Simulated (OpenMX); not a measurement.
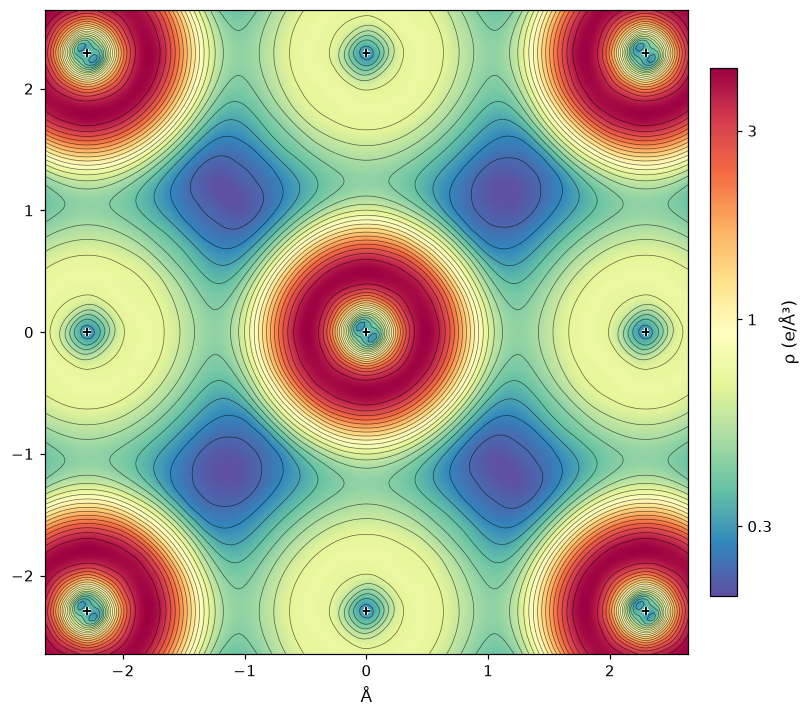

The valence electron density on a plane through atoms (crosses mark nuclei in the plane).

Level of theory: OpenMX 3.8.5, Kohn-Sham DFT of a periodic cell, PBE, OpenMX 2013 PBE set.

Candidates:
A. Si2W, a = 3.21 Å, b = 3.21 Å, c = 7.83 Å, α = 90.00°, β = 90.00°, γ = 90.00°. Space group I4/mmm; computed pressure about 6 GPa in this cell.
B. HfO2, a = 4.89 Å, b = 5.08 Å, c = 5.16 Å, α = 90.00°, β = 90.00°, γ = 90.00°. Space group P1; a structure from a database of computed crystals, not necessarily the ambient phase; changed on purpose from its base cell (atoms moved at random by about 0.05 A); not relaxed (largest force 1.9 eV/Å); computed pressure about 5 GPa in this cell.
C. ZrB, a = 4.59 Å, b = 4.59 Å, c = 4.59 Å, α = 90.00°, β = 90.00°, γ = 90.00°. Space group Fm-3m; computed pressure about 47 GPa in this cell.

### Which system is this?

Candidate C: ZrB on the (010) plane of the conventional cell, which holds Zr and B. Zr–B (2.29 Å): ρ at the midpoint is about 0.48 e/Å³.

Wall time of the runs: PBE band structure (2 runs, 2 to 3 atoms), 91 s to 3.7 min each; PBE single point (12 atoms), 14 min. They ran on one thread of Arm Neoverse V1 or Arm Neoverse V2. Launch command of the longest: `openmx HfO2.dat -nt 1 > HfO2.std`. This isn't a like-for-like benchmark. The hosts were shared with other jobs.
